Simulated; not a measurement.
# Calculations on BaS2

Part 1: Relaxation

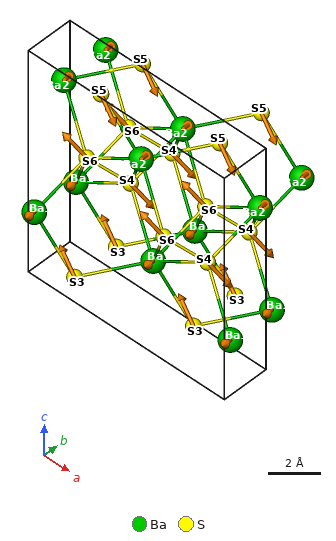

A relaxation of crystalline BaS2 (set up in C2/c). The starting structure is drawn; orange arrows show the displacements (the part carried along by the change of the cell is left out), 50 times their true length.

Style: ball-and-stick. Shown: the conventional cell (2 times the calculation's cell), repeated 1 × 2 × 1 with one cell outlined, slightly off an axis. Lengths and directions refer to the drawn axes.

Theory: DFT LDA, scalar-relativistic, plane waves, PAW. (plane-wave cutoff 420 eV; k-point mesh 8 × 8 × 4; occupations gaussian; smearing width 0.02 eV; no spin polarisation; cell and atoms relaxed; force threshold 0.005 eV/Å; at most 80 steps)

### What did the optimiser do to the structure, and how much energy did it gain?

Over 4 accepted moves (6 points after the start) the energy falls by 92.2 meV per cell of the calculation. Largest force component: 0.061 eV/Å at the start, 0.00051 eV/Å at the end. Pressure: −2.41 GPa at the start and 0.00 GPa at the end. The line search rejected the trial step at point 4 of the run, counted from 0. The SCF was repeated once at an unchanged geometry on a basis and grid sized afresh for the cell, which shifted the energy by 0.4 meV per cell of the calculation at most. The largest moves relative to the cell, 0.030 Å, are those of S3, S4, S5 and S6. S3 goes along [−2 2 1]. By element the largest moves are S 0.030 Å, Ba 0.019 Å. Cell: a 9.299 → 8.985 Å (−3.4 %), b 4.736 → 4.638 Å (−2.1 %), c 8.993 → 8.892 Å (−1.1 %), β 118.4° → 117.9°. Volume −6.0 %. Some distances before and after: Ba1–S3 3.223 → 3.135 Å, Ba1–S3 (another image) 3.151 → 3.074 Å, Ba1–S5 3.207 → 3.159 Å, Ba1–S5 (another image) 3.213 → 3.177 Å. The space group stays C2/c (No. 15).

Part 2: Relaxation

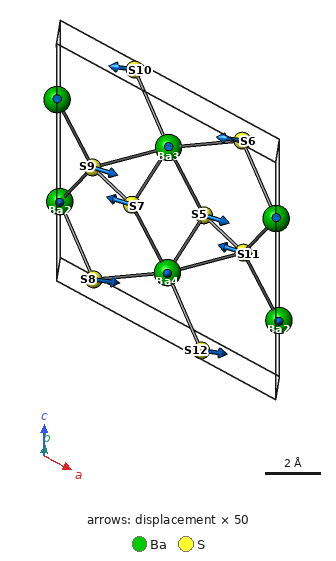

A relaxation of crystalline BaS$_{2}$ (set up in C2/c). The starting structure is drawn; blue arrows show the displacements (the part carried along by the change of the cell is left out), magnified 50 times.

The picture is a ball-and-stick view of the cell of the calculation, seen from a free direction.

Case: biaxial strain in the a-b plane of +2.0 %; c and atoms relaxed.

All numbers below come from DFT LDA, scalar-relativistic, plane waves, PAW. (plane-wave cutoff 420 eV; k-point mesh 4 × 6 × 4; occupations gaussian; smearing width 0.02 eV; no spin polarisation; cell relaxed at fixed a, b, gamma; force threshold 0.008 eV/Å; at most 40 steps)

What happened in the run?

Answer. The largest moves relative to the cell, 0.022 Å, are those of S atoms. By element the largest moves are S 0.022 Å, Ba 0.008 Å. Cell: a unchanged at 9.165 Å, b unchanged at 4.731 Å, c 8.849 → 8.773 Å (−0.9 %), β 118.6° → 118.7°. Volume −1.0 %. Among the contacts that change: S–S 2.154 → 2.113 Å, Ba–S 3.103 → 3.087 Å, Ba–S 3.176 → 3.169 Å, Ba–S 3.195 → 3.188 Å. The space group stays C2/c (No. 15). After 4 accepted moves (5 points after the start) the energy has fallen by 40.1 meV per cell of the calculation. The largest force component goes from 0.37 to 0.00055 eV/Å. The pressure goes from −1.60 to −0.72 GPa. At 1 point the geometry stayed and the basis and grid were re-selected for the new cell (energy shift of 0.1 meV per cell of the calculation at most each time). Cost: 6.3 min on 1 thread of Arm Neoverse V1, on a shared host, peak memory 0.83 GiB.

Part 3: A change

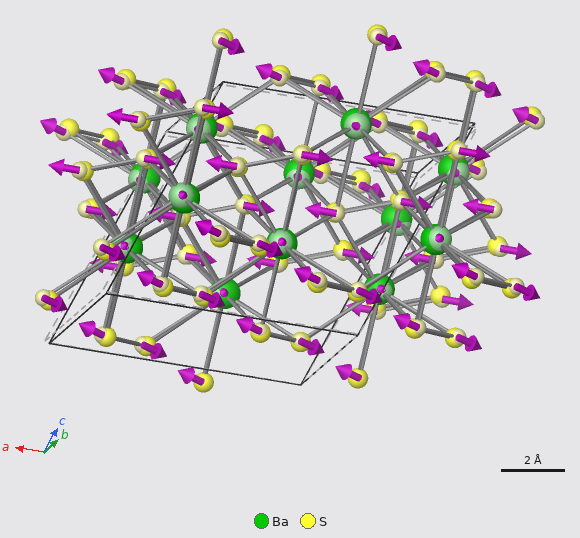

Solid BaS₂ (set up in C2/c), drawn pale, and a changed version of it, drawn solid. The purple arrows show how the atoms are displaced (without the part that the change of the cell carries along), magnified 50 times. The picture is a ball-and-stick view of the cell of the calculation, repeated 1 × 2 × 1 with one cell outlined, seen from a free direction.

Method: DFT LDA, scalar-relativistic, plane waves, PAW. Set-up: plane-wave cutoff 420 eV; k-point mesh 4 × 6 × 4; occupations gaussian; smearing width 0.02 eV; no spin polarisation.

### What was done to the structure, and with what result?

Biaxial strain in the a–b plane, −2.0 %, is applied. The c axis and the atoms are relaxed. The drawn cell changes as follows: a 8.985 → 8.805 Å (−2.0 %), b 4.638 → 4.546 Å (−2.0 %), c 8.892 → 9.017 Å (+1.4 %), β 117.9° → 117.2°; the volume changes by −2.0 %. The largest moves relative to the cell, 0.021 Å, are those of S atoms. By element the largest moves are S 0.021 Å, Ba 0.005 Å. Some distances before and after: Ba–S 3.135 → 3.112 Å, Ba–S 3.074 → 3.060 Å, Ba–S 3.177 → 3.167 Å, Ba–S 3.159 → 3.151 Å. The space group stays C2/c (No. 15). Energy change: +4.0 meV per atom. Pressure: 0.0 GPa before, 0.8 GPa after. The principal stresses (compression positive) are 1.5 GPa along a, 0.9 GPa along b, none along the third axis.
